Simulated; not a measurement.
System: Rh, space group Fm-3m (No. 225).

Structure:
```cif
data_structure
_symmetry_space_group_name_H-M 'P 1'
_symmetry_Int_Tables_number 1
_cell_length_a 2.7082
_cell_length_b 2.7082
_cell_length_c 2.7082
_cell_angle_alpha 60.000
_cell_angle_beta 60.000
_cell_angle_gamma 60.000
_cell_volume 14.05
loop_
_atom_site_label
_atom_site_type_symbol
_atom_site_fract_x
_atom_site_fract_y
_atom_site_fract_z
_atom_site_occupancy
Rh1 Rh 0.00000 0.00000 0.00000 1
```

One of the inputs:
```
crystal:
  lattice:
    - [0.0, 1.8962293432, 1.8962293432]
    - [1.8962293432, 0.0, 1.8962293432]
    - [1.8962293432, 1.8962293432, 0.0]
  atoms:
    - { symbol: Rh, position: [0.0, 0.0, 0.0] }
basis:
  ecutwfc: 420
kpoints:
  mp_grid: { grid: [18, 18, 18] }
hamiltonian:
  xc: pbe
scf:
  occupations: { method: gaussian, width: 0.1 }
output:
  forces: true
  stress: true
  eigenvalues: true
relax:
  adjacent_minimum: "off"
  f_tol: 0.008
  max_steps: 50
  cell: { stress_tol: 0.08, p_target: 8.0 }
```

Run as:
```bash
dft run input.yaml --threads 1 --pin off --max-ram 2560MiB --backend cpu --events-out ev --progress --plain --runs-dir out
```

Computed with an electronic-structure code: volume, enthalpy and cell of a crystal along a series of hydrostatic pressures at zero temperature, keeping its symmetry; changes are against the given cell; the k mesh follows the cell and the gap; plane waves with PAW datasets, Γ-centred k mesh; energies extrapolated to zero smearing. Level: PBE, no spin polarisation.

- wave cutoff: 420 eV
- occupations: Gaussian
- k mesh at zero pressure: 18×18×18
- smearing width at zero pressure: 0.1 eV

The change of b equals the change of a; the change of c equals the change of a.

Predict the volume change, change of a and enthalpy change against applied pressure. The applied pressure takes the values −3, 0, 3, 8, 15, 30, 60 GPa.

The volume change falls from 1.21 % at applied pressure −3 GPa to −14.47 % at 60 GPa. The change of a falls from 0.40 % at applied pressure −3 GPa to −5.08 % at 60 GPa. The enthalpy change rises from −0.26 eV/atom at applied pressure −3 GPa to 4.82 eV/atom at 60 GPa. The solid is metallic at every point.

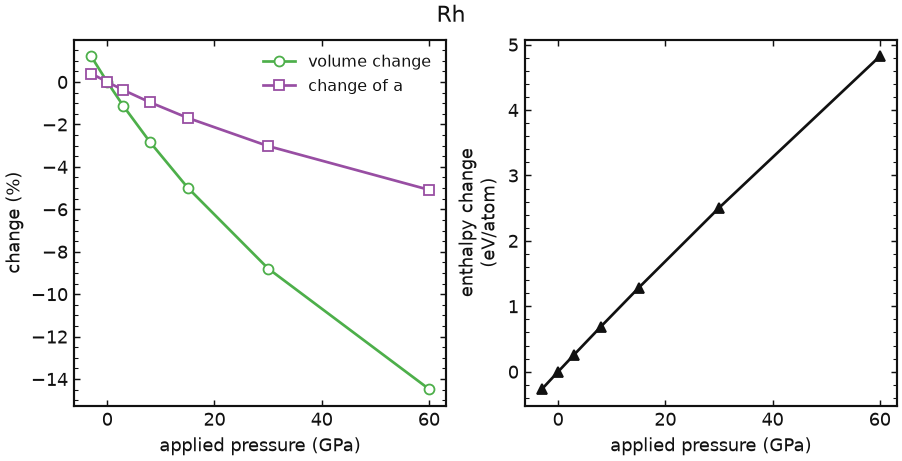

Run times: 7 timed runs behind this took 5.6 to 13 s of wall time each (median 9.8 s), on one thread of Arm Neoverse V1 or Intel Xeon 6975P-C (Granite Rapids). Among them: PBE cell relaxation, 5.6 s. The hosts were shared, so the times are rough. The program was a development build.
